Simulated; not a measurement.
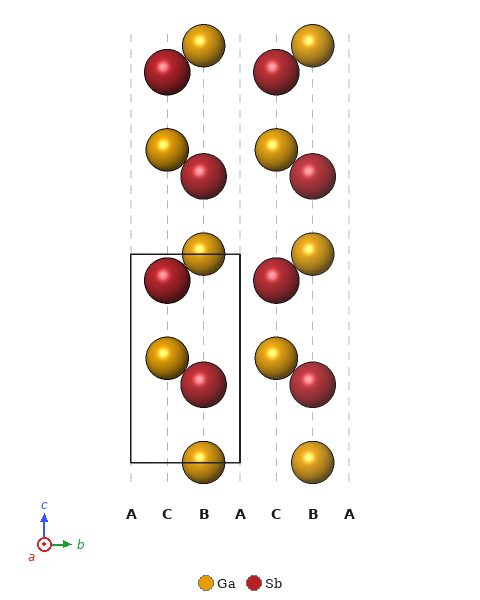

Projection along an edge of the hexagonal mesh, stacking direction c upwards. The dashed lines mark the three columns A (0, 0), B (1/3, 2/3) and C (2/3, 1/3). The sequence starts with the first layer at or above the cell's origin.

The compound is GaSb (space group P6_3mc, No. 186), taken as the geometry relaxed at a target pressure of 10 GPa with the program, DFT PBE, scalar-relativistic, plane waves, PAW.

**Give the sequence of layers in one repeat, with element and column.**

Ga(B) – Sb(B) – Ga(C) – Sb(C) (four layers in 6.87 Å).

**How are the Sb layers alone stacked?**

Sb layers alone: BC, the hexagonal close-packed type.

**Which positions between or in the Sb layers do the other atoms fill?**

Ga: two tetrahedral sites in each hexagonal cell.

**What short polytype symbol fits?**

Polytype symbol 2H, the symbol of a tetrahedral polytype (number of double layers in the repeat and lattice).

Cost: the run behind this (4 atoms in its input) took 77 s of wall time on one thread of Intel Xeon Platinum 8488C (Sapphire Rapids), with a peak memory of 0.56 GiB. The host was shared, so the time is rough. The program was a development build.
